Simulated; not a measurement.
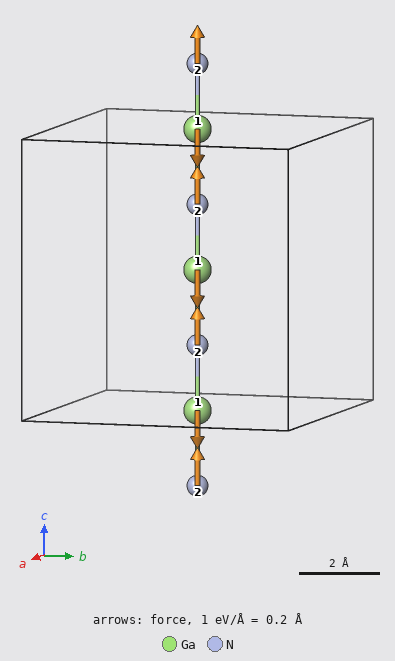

Starting geometry of a wire of composition GaN with the computed forces as orange arrows. The picture is a ball-and-stick view of the 2 repeat of the cell, with the vacuum cut short, seen slightly off an axis.

Case: dimerised chain of atoms.

All numbers below come from DFT PBE, scalar-relativistic, plane waves, PAW.

The input:
```yaml
crystal:
  lattice:
    - [9.0, 0.0, 0.0]
    - [0.0, 9.3, 0.0]
    - [0.0, 0.0, 3.545186958]
  atoms:
    - { symbol: Ga, position: [0.5, 0.5, 0.0], spin: 0.5 }
    - { symbol: "N", position: [0.5, 0.5, 0.465], spin: 0.5 }
basis:
  ecutwfc: 420
kpoints:
  mp_grid: { grid: [1, 1, 18] }
hamiltonian:
  xc: pbe
scf:
  occupations: { method: gaussian, width: 0.05 }
output:
  forces: true
  stress: true
  eigenvalues: true
  populations: true
  write_density: true
  write_potential: true
  elf: true
  volumetric_format: npy
magnetization:
  spin_polarized: true
relax:
  adjacent_minimum: "off"
  f_tol: 0.01
  max_steps: 45
  cell: { fix: [a, b, alpha, beta, gamma], stress_tol: 0.03 }
```

Command:
```bash
dft run input.yaml --threads 2 --pin off --max-ram 5120MiB --backend cpu --events-out ev --progress --plain --runs-dir out
```

> Is this structure relaxed? If not, where do the atoms go?

It isn't relaxed: the largest force vector, on Ga atoms, is 4.94 eV/Å. The atoms end up moving mostly along the starting forces (cosine between the two patterns 1.00). The largest moves relative to the structure's centre, 0.059 Å, are those of Ga1 and N2. Largest moves by element: N 0.059 Å, Ga 0.059 Å. Along the periodic axis the drawn cell goes c 7.090 → 6.782 Å (−4.3 %). Near-neighbour distances that change, for instance: Ga1–N2 1.897 → 1.696 Å, Ga1–N2 (another image) 1.649 → 1.696 Å. Over 4 accepted moves (5 points after the start) the energy falls by 0.484 eV per cell of the calculation. The largest force component goes from 4.9 to 0.00047 eV/Å. At 1 point the geometry stayed and the basis and grid were re-selected for the new cell (energy shift of 1.7 meV per cell of the calculation at most each time). The program noted that the starting moments weren't kept. The run took 3.5 min on 2 threads of Intel(R) Xeon(R) Processor @ 2.50GHz (Skylake/Cascade Lake) (shared host), peak memory 0.53 GiB.
